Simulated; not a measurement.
A series of calculations on YSb

**1. Vibrations**

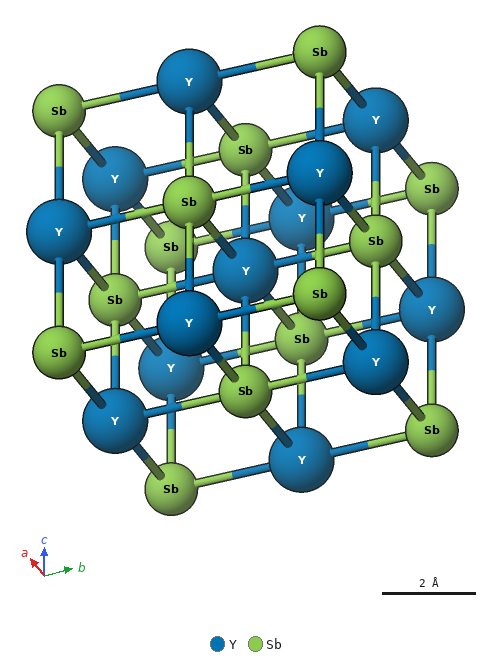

Phonons of a crystal of YSb, space group Fm-3m (No. 225), at the zone centre. The picture is a ball-and-stick view of the conventional cell (4 times the calculation's cell), seen from a free direction. Lengths and directions refer to the drawn axes.

Theory: DFT PBEsol, scalar-relativistic, plane waves, PAW. Settings: plane-wave cutoff 420 eV; k-point mesh 12 × 12 × 12; occupations fermi dirac; smearing width 0.15 eV; no spin polarisation.

The frequencies depend somewhat on the k-mesh and the smearing.

List the optical modes.

The calculation's cell holds 2 atoms, so there are 3 optical modes, in 1 level. The optical modes span T₁u. No level is unstable.

```json
{"level": "1", "symmetry": "T₁u", "frequency (cm⁻¹)": "170", "activity": "infrared-active"}
```

In this calculation the crystal has no gap, so free carriers would screen its infrared response.

The modes drawn as arrows (one member of each degenerate set):

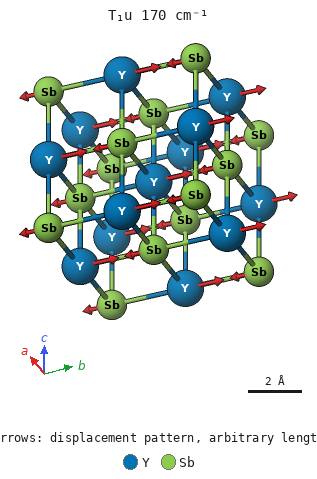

**2. Vibrations**

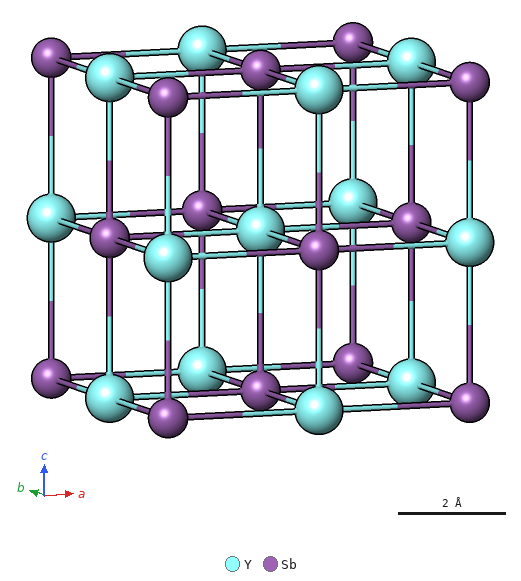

Lattice vibrations of crystalline YSb at 0.98 times its rest volume, space group Fm-3m (No. 225), at the zone centre. A ball-and-stick model of the conventional cell (4 times the calculation's cell), seen slightly off an axis. Lengths and directions refer to the drawn axes.

These are results of DFT PBEsol, scalar-relativistic, plane waves, PAW, not measurements. (plane-wave cutoff 420 eV; k-point mesh 12 × 12 × 12; occupations fermi dirac; smearing width 0.15 eV; no spin polarisation)

The frequencies depend somewhat on the k-mesh and the smearing.

Question: Give the spectrum at this point.

Answer: The calculation's cell holds 2 atoms, so there are 3 optical modes, in 1 level. The optical modes span T₁u. No level is unstable.

| level | symmetry | frequency (cm⁻¹) | activity |
| --- | --- | --- | --- |
| 1 | T₁u | 176 | infrared-active |

In this calculation the crystal has no gap, so free carriers would screen its infrared response.

The modes drawn as arrows (one member of each degenerate set):

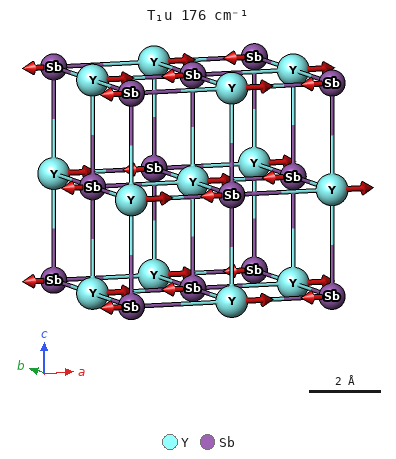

**3. One mode**

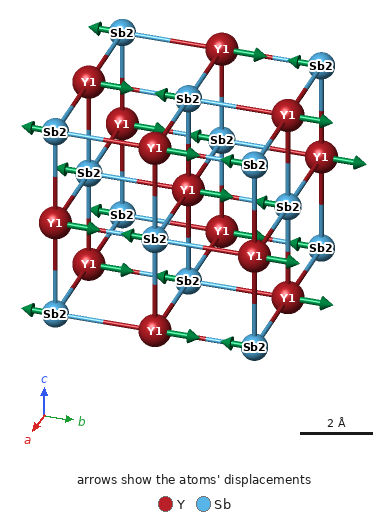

One vibrational mode of crystalline YSb relaxed at 10 GPa at the zone centre. The green arrows are the displacements of the atoms (eigenvector over the root of the mass), of arbitrary overall length and sign. Style: ball-and-stick. Shown: the conventional cell (4 times the calculation's cell), from a free direction. Lengths and directions refer to the drawn axes.

All numbers below come from an electronic-structure code, DFT PBEsol, scalar-relativistic, plane waves, PAW. Settings: plane-wave cutoff 420 eV; k-point mesh 12 × 12 × 12; occupations fermi dirac; smearing width 0.15 eV; target pressure 10 GPa; no spin polarisation.

The frequencies depend somewhat on the k-mesh and the smearing.

> What mode is this, and where does it lie in the spectrum?

This is the T₁u mode (triply degenerate; one member of the set is drawn) at 210 cm⁻¹, the only optical level, infrared-active by symmetry. The Y sublattice moves against the Sb sublattice, along b; the kinetic energy is shared as Y 58 %, Sb 42 %. In this calculation the crystal has no gap, so free carriers would screen its infrared response.

**4. One mode**

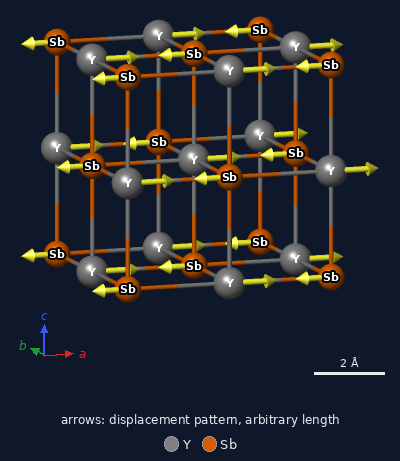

One vibrational mode of solid YSb at 1.02 times its rest volume at the zone centre. The yellow arrows give the relative displacements of the atoms. A ball-and-stick model of the conventional cell (4 times the calculation's cell), seen slightly off an axis. Lengths and directions refer to the drawn axes.

All numbers below come from DFT PBEsol, scalar-relativistic, plane waves, PAW. (plane-wave cutoff 420 eV; k-point mesh 12 × 12 × 12; occupations fermi dirac; smearing width 0.15 eV; no spin polarisation)

The frequencies depend somewhat on the k-mesh and the smearing.

What mode is this, and where does it lie in the spectrum?

This is the T₁u mode (triply degenerate; one member of the set is drawn) at 163 cm⁻¹, the only optical level, infrared-active by symmetry. The Y sublattice moves against the Sb sublattice, along a; the kinetic energy is shared as Y 58 %, Sb 42 %. In this calculation the crystal has no gap, so free carriers would screen its infrared response.

Time and hardware: 4 timed runs behind this (PBEsol phonon) needed 43 to 44 s of wall time each, on one thread of Arm Neoverse V1. Launch command: `dft run input.yaml --threads 1 --pin off --max-ram 3072MiB --backend cpu --events-out ev --progress --plain --runs-dir out`. The hosts were shared with other jobs. The program was a development build.
